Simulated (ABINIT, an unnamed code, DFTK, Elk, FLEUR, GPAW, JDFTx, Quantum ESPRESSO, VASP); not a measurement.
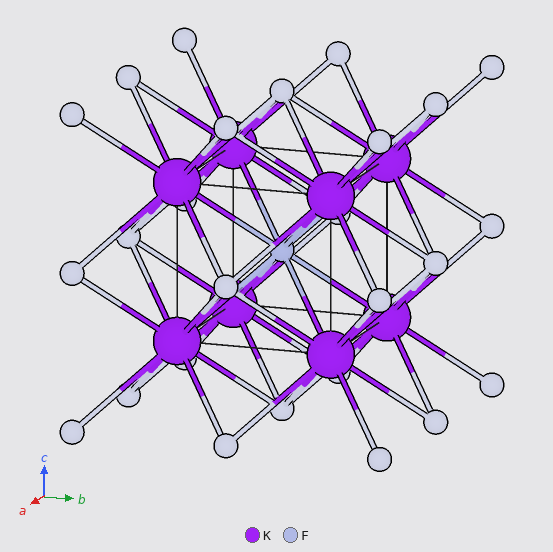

KF, caesium chloride (CsCl, B2) type, space group Pm-3m (No. 221), a = 3.259 Å, b = 3.259 Å, c = 3.259 Å, α = 90.00°, β = 90.00°, γ = 90.00°. The image is a ball-and-stick drawing of a crystal, viewed slightly off an axis. One conventional unit cell is outlined, and atoms on its boundary appear in each equivalent place. Every bond is drawn to its end, so some atoms lie outside the box, in fainter colours. The cell is a structure listed in the Materials Project. Other forms of this composition are known.

One fixed geometry in nine programs or potential sets. Alike in all runs: functional PBE; k mesh 8 × 8 × 8 on the run's cell of 2 atoms; occupations fermi-dirac, width 0.05 eV; no spin polarisation; no spin-orbit coupling. A dash marks a pressure that wasn't computed or isn't reliable.

| program | gap (eV) | pressure (GPa) |
| --- | --- | --- |
| JDFTx (PseudoDojo 0.5 standard) | 6.29 | -0.1 |
| VASP (PBE potentials, release 64 K_sv, F) | 6.26 | 0.0 |
| ABINIT (JTH PAW PBE v2.0) | ? | ? |
| FLEUR (all-electron) | 6.26 | - |
| Quantum ESPRESSO (SSSP 1.3 efficiency) | 6.27 | 0.0 |
| DFTK (PseudoDojo 0.4.1 standard) | 6.29 | -0.1 |
| unnamed-code LAPW (all-electron) | 6.27 | 0.0 |
| Elk (all-electron) | 6.28 | - |
| GPAW (PAW data 1.2.1) | 6.27 | -0.9 |

Estimate the row of ABINIT (JTH PAW PBE v2.0).

Answer. A gap of 6.26 eV and a pressure of 0.0 GPa. The other rows span 6.26 to 6.29 eV and -0.9 to 0.0 GPa.

Is this cell larger or smaller than the equilibrium cell of this functional?

Answer. The pressures reach from -0.9 to 0.0 GPa, across zero or close to it, so the programs don't settle the sign.

Gaps are the least found among the computed k-points, which can miss the band edges. Plane-wave pressures hold the error of each finite cutoff.

How long it took:

|  | JDFTx | VASP | ABINIT | FLEUR | Quantum ESPRESSO | DFTK | unnamed code | Elk | GPAW |
| --- | --- | --- | --- | --- | --- | --- | --- | --- | --- |
| wall time | - | - | - | - | - | - | 5.1 s | - | - |
| run on | 1 thread | 1 core | 1 thread | 1 thread | 1 thread | 1 thread | 1 thread | 4 threads | 1 thread |
| processor | Arm Neoverse V1 | Intel Xeon Platinum 8375C (Ice Lake) | Intel Xeon Platinum 8488C (Sapphire Rapids) | AMD EPYC 7B13 (Zen 3) | Intel Xeon Platinum 8259CL (Skylake/Cascade Lake) | AMD EPYC 9R14 (Zen 4) | Arm Neoverse V1 | Arm Neoverse V2 | AMD EPYC 7571 |
| launch command | `jdftx -c 1 -i KF.in -o KF.out` | `mpirun -np 1 vasp_std > vasp.out` | `abinit run.abi > log 2>&1` | `inpgen -f crystal.txt -profile fastHighL; fleur` | several commands | `julia --threads=1 run.jl` | `dft run input.yaml --threads 1 --pin off --max-ram 2560MiB --backend cpu --events-out ev --progress --plain --runs-dir out` | `OMP_NUM_THREADS=4 elk` | `OMP_NUM_THREADS=1 python run.py` |

Each run was timed once on a host shared with other jobs, which can slow it. A time includes anything else that the run computed. The unnamed code was a development build. The version of Quantum ESPRESSO was 7.5.
